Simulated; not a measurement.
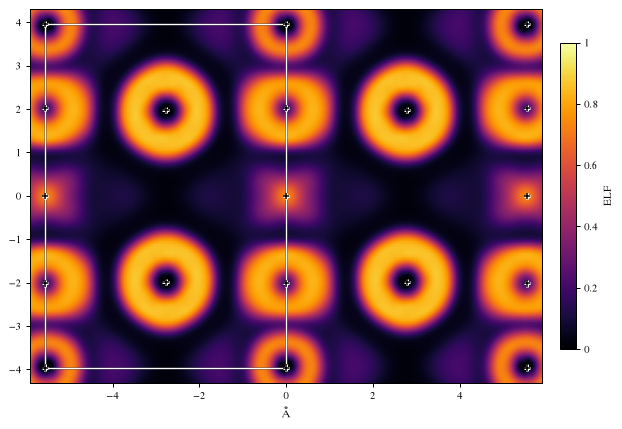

The ELF on a plane through atoms (crosses mark nuclei in the plane).

Theory: Kohn-Sham DFT of a periodic cell, PBEsol, built-in PAW.

Candidates:
A. Sr$_{2}$NiWO$_{6}$, a = 5.56 Å, b = 5.56 Å, c = 7.91 Å, α = 90.00°, β = 90.00°, γ = 90.00°. Space group I4/m; not relaxed (largest force 0.4 eV/Å); computed pressure about −3 GPa in this cell; spin-polarised.
B. BaC$_{2}$, a = 4.35 Å, b = 4.35 Å, c = 7.17 Å, α = 90.00°, β = 90.00°, γ = 90.00°. Space group I4/mmm; a cell that goes back to a database of computed crystals (as listed there, or changed since), not necessarily the ambient phase; not relaxed (largest force 1.1 eV/Å).
C. WC, a = 2.87 Å, b = 2.87 Å, c = 2.80 Å, α = 90.00°, β = 90.00°, γ = 120.00°. Space group P-6m2; computed pressure about 14 GPa in this cell.

Which system is this?

Answer. Candidate A: Sr$_{2}$NiWO$_{6}$ on the (100) plane of the conventional cell, which holds W, Sr, Ni and O. W–O (1.94 Å): the ELF peaks at about 0.80 in the valence shell of O, 0.6 Å from its nucleus, and drops to about 0.25 between the two atoms. Ni–O (2.02 Å): the ELF peaks at about 0.85 in the valence shell of O, 0.6 Å from its nucleus, and is about 0.15 at the midpoint: no localised pair shows between them.

Cost: 3 timed runs behind this (PBEsol single point; inputs of 2 to 10 atoms) needed 1.7 to 28 s of wall time each, on 1 to 4 threads of Arm Neoverse V1 or Intel Xeon at 2.3 GHz. Launch command of the longest: `dft run input.yaml --threads 4 --pin off --max-ram 11264MiB --backend cpu --events-out ev --progress --plain --runs-dir out`. The hosts were shared with other jobs. The program was a development build.
